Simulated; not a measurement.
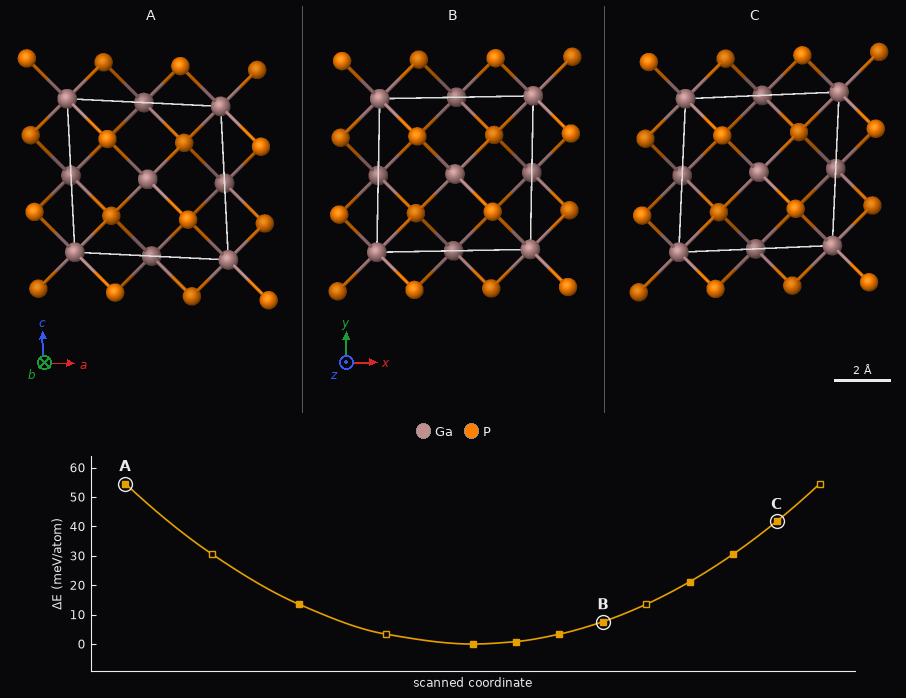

Frames of a one-coordinate scan of a crystal of GaP (F-43m). x, y and z are the Cartesian axes of the input. Hollow markers are points alike by symmetry, not computed again. A ball-and-stick model of the conventional cell (4 times the calculation's cell), seen along the b axis. Lengths and directions refer to the drawn axes.

Method: DFT PBE, scalar-relativistic, plane waves, PAW. (plane-wave cutoff 420 eV; k-point mesh 8 × 8 × 8; occupations gaussian; smearing width 0.05 eV; no spin polarisation). Energies (free energies at the smearing named) are counted from the relaxed crystal.

What is being scanned?

Answer. The cell is strained in shear in the xy plane, with the atoms kept at their fractional coordinates. In the frames the strain is −0.10 (A), 0.0375 (B), 0.0875 (C). Of the computed points the lowest is at the strain 0.00, 0.0 meV/atom. The end points stand at 54.6 meV/atom (−0.10) and 54.6 meV/atom (0.10). The curvature at zero strain, (1/V) d²E/dε², is about 83 GPa; it is C₆₆ with clamped ions. The distortion takes the space group from F-43m to Imm2. At the strain −0.10 the cell of the drawing goes a 5.505 → 5.512 Å, c 5.505 → 5.512 Å, β 90.0° → 95.7°.

Timing: 9 of the runs behind this (PBE single point; inputs of 2 atoms) needed 2.5 to 11 s of wall time each (median 7.8 s), on one thread of Intel Xeon Platinum 8259CL (Skylake/Cascade Lake). Launch command: `dft run input.yaml --threads 1 --pin off --max-ram 2560MiB --backend cpu --events-out ev --progress --plain --runs-dir out`. The hosts were shared, so the times are rough. The program was a development build.
